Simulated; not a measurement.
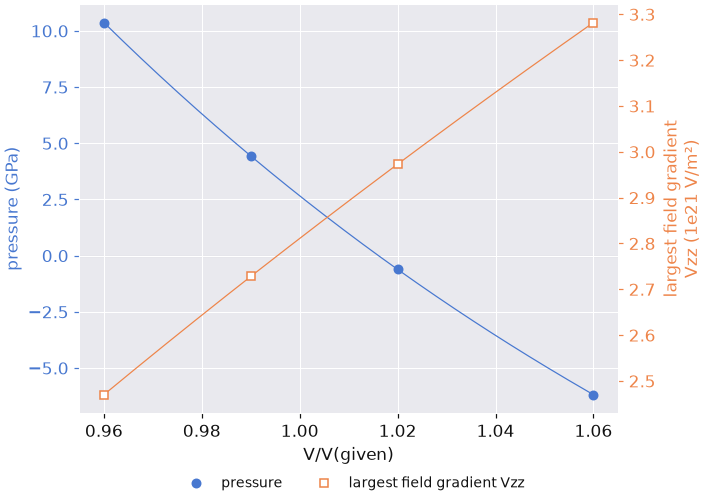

Calculation: periodic Kohn-Sham DFT of a crystal at fixed atoms, scaled to the stated factor times the given cell; pressure positive in compression. Level: PBE.

```
       setting            value
        method  frozen-core PAW
    relativity           scalar
        k mesh            7×7×7
   occupations      Fermi–Dirac
smearing width          0.08 eV
   wave cutoff           420 eV
       PAW set           soft_2
```

Cell as given: a = 4.000 Å, b = 4.000 Å, c = 4.018 Å, α = 90.00°, β = 90.00°, γ = 90.00°; 5 atoms.

Caption: Pressure and largest field gradient Vzz against V/V(given) for BaTiO₃, space group P4mm (No. 99).

V(given) is 12.86 Å³/atom.

The pressure falls from 10.4 GPa at V/V(given) 0.96 to −6.2 GPa at 1.06, and changes sign near 1.02. The largest field gradient Vzz rises from 2.470 1e21 V/m² at V/V(given) 0.96 to 3.282 1e21 V/m² at 1.06.

Limits of the calculation: field gradient without spin-orbit coupling on heavy atoms; no spin-orbit coupling on heavy atoms; shape and atomic fractions are frozen while scaling, which makes layered, chain and framework solids too stiff.

Timing: 4 timed runs behind this (inputs of 5 atoms) took 3.6 to 5.2 s of wall time each, on 2 threads of Intel Xeon 6975P-C (Granite Rapids). Launch command: `dft run input.yaml --threads 2 --pin off --max-ram 6144MiB --backend cpu --events-out ev --progress --plain --runs-dir out`. The hosts were shared with other jobs. The program was a development build.
